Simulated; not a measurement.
## Electronic structure of SnSb in real space

Input

```
crystal:
  lattice:
    - [2.1534146819, 1.2432745463, 3.5737473948]
    - [-2.1534146819, 1.2432745463, 3.5737473948]
    - [0.0, -2.4865490925, 3.5737473948]
  atoms:
    - { symbol: Sb, position: [0.5, 0.5, 0.5] }
    - { symbol: Sn, position: [0.0, 0.0, 0.0] }
hamiltonian:
  xc: hf
  pseudopotentials: { kind: paw }
kpoints:
  mp_grid: { grid: [4, 4, 4] }
scf:
  occupations: { method: fermi_dirac, width: 0.05 }
output:
  forces: true
  stress: true
  write_density: true
  write_potential: true
  elf: true
  volumetric_format: npy
relax:
  f_tol: 0.01
  max_steps: 40
  cell: { stress_tol: 0.05 }
```

Command:

```sh
dft run input.yaml --threads 2 --pin off --max-ram 5632MiB --backend cpu --events-out ev --progress --plain --runs-dir out
```

Below, planes, directions and counts refer to the conventional cell (a = 4.37 Å, b = 4.37 Å, c = 10.83 Å, α = 90.00°, β = 90.00°, γ = 120.00°).

The fields are those of the relaxed geometry.

Space group R-3m.

The calculation used an electronic-structure code, the program Kohn-Sham DFT of a periodic cell, HF, built-in PAW.

The density is the valence pseudo-density of a PAW calculation; it isn't the true density close to the nuclei.

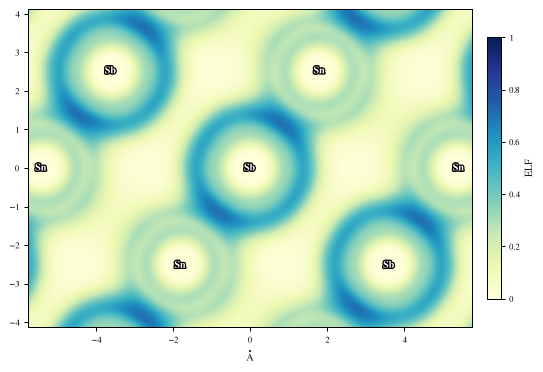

Figure 1. Electron localisation function on the (110) plane of the conventional cell.

What do the fields say about this system?

Answer. Atoms in the plane: Sb and Sn. Sn–Sb (3.10 Å): the ELF peaks at about 0.70 between the atoms.

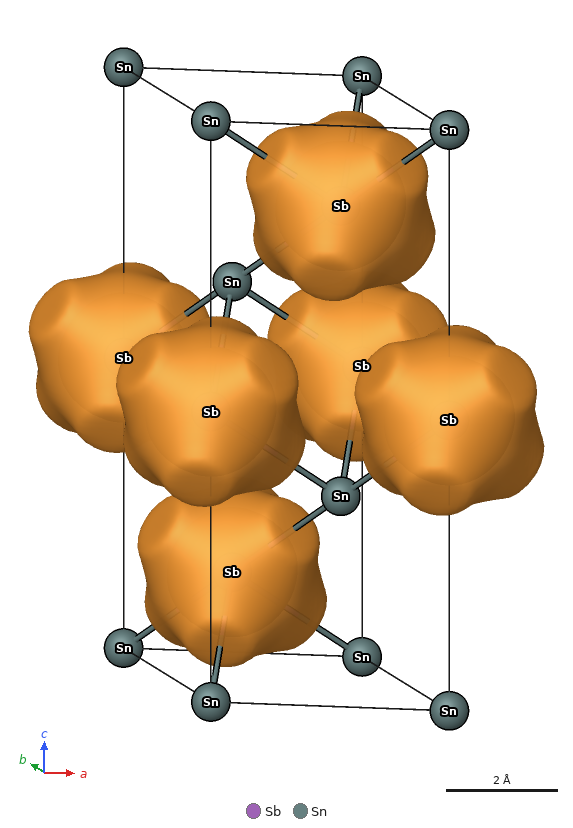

Figure 2. Isosurface of the electron localisation function at 0.45 (orange), seen slightly off an axis. Core shells and regions of very low density are left out. Sticks mark near contacts.

Describe the localisation domains.

Answer. The ELF exceeds this value in three regions wrapped around Sb (the valence shell of each), counted in one cell of 6 atoms. Regions shared between cells count once.

Run time: the HF cell relaxation behind this (2 atoms in its input) took 96 s of wall time on 2 threads of Arm Neoverse V1, with a peak memory of 0.92 GiB. The host was shared with other jobs. The program was a development build.
